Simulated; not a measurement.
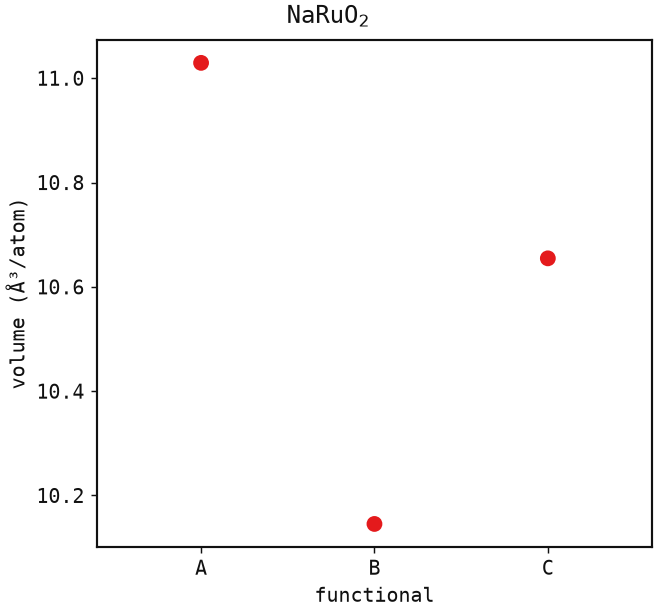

Plotted: volume by functional for NaRuO₂, space group R-3m (No. 166). The labels are replaced by letters. In alphabetical order the cases are: LDA; PBE; PBE+D3(BJ).

The cell holds 4 atoms.

How it was computed, with an electronic-structure code: volume and cell lengths of one structure relaxed by several density functionals; plane waves with PAW datasets, Γ-centred k mesh. All runs: collinear spin. The state reached is ferromagnetic.

```tsv
setting	value
occupations	Gaussian
smearing width	0.1 eV
```

The space group named is that of the starting cell.

Q: Which letter stands for which functional?

A: A: PBE (11.0 Å³/atom); B: LDA (10.1 Å³/atom); C: PBE+D3(BJ) (10.7 Å³/atom).

Wall times with 4 atoms in the input, where recorded: PBE+D3(BJ) cell relaxation, 5.5 min; LDA cell relaxation, 6 min. They ran on one thread (processor not recorded). This isn't a like-for-like benchmark. The program was a development build.
